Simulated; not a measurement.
Here is a crystal structure:

```cif
data_structure
_symmetry_space_group_name_H-M 'P 1'
_symmetry_Int_Tables_number 1
_cell_length_a 4.4869
_cell_length_b 2.7846
_cell_length_c 4.8315
_cell_angle_alpha 90.000
_cell_angle_beta 90.000
_cell_angle_gamma 90.000
_cell_volume 60.36
loop_
_atom_site_label
_atom_site_type_symbol
_atom_site_fract_x
_atom_site_fract_y
_atom_site_fract_z
_atom_site_occupancy
Nb1 Nb 0.25000 0.00000 0.19393 1
Nb2 Nb 0.75000 0.00000 0.80607 1
Rh1 Rh 0.25000 0.50000 0.68614 1
Rh2 Rh 0.75000 0.50000 0.31386 1
```

What crystal do these data define?

Answer. Formula: NbRh. The lattice is primitive orthorhombic and the space group Pmma (No. 51). One cell contains 2 Nb, 2 Rh, 4 atoms in all. About every Nb there are eight Rh and four Nb in a distorted anticuboctahedral arrangement (2.70 to 2.82 Å to Rh, 2.78 to 2.92 Å to Nb). Rh is coordinated by eight Nb and four Rh in a distorted anticuboctahedral arrangement (2.70 to 2.82 Å to Nb, 2.78 to 2.88 Å to Rh). The bonds build a three-dimensional framework.

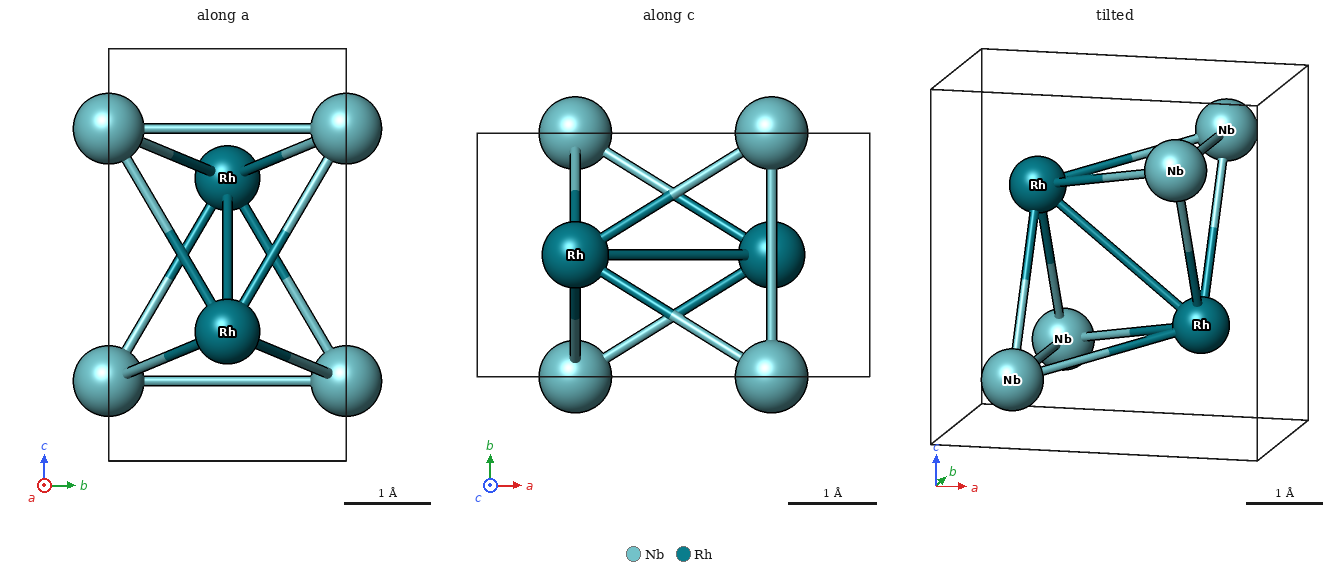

Structure drawing (ball-and-stick), viewed along the a axis, along the c axis and slightly off an axis. The edges of the conventional unit cell are marked.

The structure comes from a structure as deposited in the Crystallography Open Database. It was relaxed with the program, DFT PBEsol, scalar-relativistic, plane waves, PAW under a constraint or pressure on the cell, so some stress remains.

At this level of theory the run's own cell isn't at rest (compressed, at 5 GPa), so its distances can differ from those at equilibrium, the more so the softer the solid.

Time and hardware: the run behind this (4 atoms in its input) took 68 s on one thread of Intel Xeon 6975P-C (Granite Rapids), with a peak memory of 0.81 GiB. Launch command: `dft run input.yaml --threads 1 --pin off --max-ram 2560MiB --backend cpu --events-out ev --progress --plain --runs-dir out`. The host was shared with other jobs. The program was a development build.
